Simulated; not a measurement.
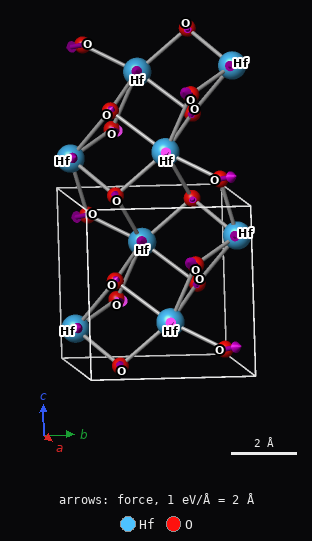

Starting geometry of solid HfO₂ (set up in P2_1/c) with the computed forces as purple arrows. A ball-and-stick model of the cell of the calculation, repeated 1 × 1 × 2 with one cell outlined, seen slightly off an axis.

The run lets cell and atoms move.

All numbers below come from Kohn-Sham DFT of a periodic cell, PBEsol, built-in PAW.

Input
```yaml
crystal:
  lattice:
    - [5.118, 0.0, 0.0]
    - [0.0, 5.1857, 0.0]
    - [-0.8586630598, 0.0, 5.2138671406]
  atoms:
    - { symbol: Hf, position: [0.2755, 0.4603, 0.708] }
    - { symbol: Hf, position: [0.7245, 0.9603, 0.792] }
    - { symbol: Hf, position: [0.7245, 0.5397, 0.292] }
    - { symbol: Hf, position: [0.2755, 0.0397, 0.208] }
    - { symbol: O, position: [0.0742, 0.1684, 0.8467] }
    - { symbol: O, position: [0.9258, 0.6684, 0.6533] }
    - { symbol: O, position: [0.9258, 0.8316, 0.1533] }
    - { symbol: O, position: [0.0742, 0.3316, 0.3467] }
    - { symbol: O, position: [0.4487, 0.7419, 0.9801] }
    - { symbol: O, position: [0.5513, 0.2419, 0.5199] }
    - { symbol: O, position: [0.5513, 0.2581, 0.0199] }
    - { symbol: O, position: [0.4487, 0.7581, 0.4801] }
hamiltonian:
  xc: pbesol
  pseudopotentials: { kind: paw }
kpoints:
  mp_grid: { grid: [5, 5, 5] }
scf:
  occupations: { method: fermi_dirac, width: 0.05 }
output:
  forces: true
  stress: true
relax:
  f_tol: 0.01
  max_steps: 40
  cell: { stress_tol: 0.05 }
```

Command:
```bash
dft run input.yaml --threads 4 --pin off --max-ram 11264MiB --backend cpu --events-out ev --progress --plain --runs-dir out
```

**Is this structure relaxed? If not, where do the atoms go?**

It isn't relaxed: the largest force vector, on O atoms, is 0.45 eV/Å. The final displacements follow the starting forces only in part (cosine between the two patterns 0.66). The largest moves relative to the cell, 0.043 Å, are those of O atoms. Largest moves by element: O 0.043 Å, Hf 0.019 Å. The drawn cell changes as follows: a 5.118 → 5.096 Å (−0.4 %), b 5.186 → 5.177 Å (−0.2 %), c 5.284 → 5.271 Å (−0.2 %), β 99.4° → 99.6°; the volume changes by −0.9 %. Some distances before and after: Hf–Hf 3.426 → 3.397 Å, Hf–Hf 3.445 → 3.423 Å, Hf–O 2.070 → 2.049 Å, Hf–O 2.248 → 2.228 Å. The space group stays P2_1/c (No. 14). After 7 accepted moves (9 points after the start) the energy has fallen by 37.7 meV per cell of the calculation. Largest force component: 0.39 eV/Å at the start, 0.00075 eV/Å at the end. The pressure goes from −1.62 to 0.00 GPa. The SCF was repeated twice at an unchanged geometry on a basis and grid sized afresh for the cell, which shifted the energy by 6.3 meV per cell of the calculation at most.

Run time: the PBEsol cell relaxation behind this (12 atoms in its input) took 3 min (wall time) on 4 threads of Intel Xeon at 2.5 GHz (Skylake/Cascade Lake), with a peak memory of 0.84 GiB. The host was shared with other jobs. The program was a development build.
